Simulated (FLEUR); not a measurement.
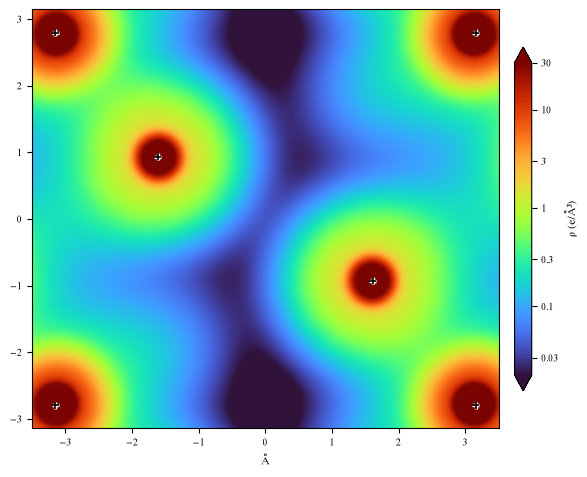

The total electron density on a plane through atoms (crosses mark nuclei in the plane).

All numbers below come from Kohn-Sham DFT of a periodic cell, PBE, all-electron (FLEUR).

Candidates:
A. MoS₂, a = 3.23 Å, b = 3.23 Å, c = 6.31 Å, α = 90.00°, β = 90.00°, γ = 120.00°. Space group P-3m1; a cell that goes back to a database of computed crystals (as listed there, or changed since), not necessarily the ambient phase.
B. Au, a = 4.07 Å, b = 4.07 Å, c = 4.07 Å, α = 90.00°, β = 90.00°, γ = 90.00°. Space group Fm-3m.
C. AlN, a = 4.37 Å, b = 4.37 Å, c = 4.37 Å, α = 90.00°, β = 90.00°, γ = 90.00°. Space group F-43m; a cell that goes back to a database of computed crystals (as listed there, or changed since), not necessarily the ambient phase.

Question: Which system is this?

Answer: Candidate A: MoS₂ on the (110) plane of the conventional cell, which holds Mo and S. Mo–S (2.42 Å): the density is about 0.56 e/Å³ at the midpoint.

Wall-clock times: PBE single point (2 runs), 2.7 to 23 s each on 1 to 2 threads; PBE band structure (3 atoms), 2.9 min on one thread. They ran on various AMD EPYC and Intel Xeon processors. The times give a sense of scale, and aren't a controlled comparison. The hosts were shared with other jobs, which can slow a run.
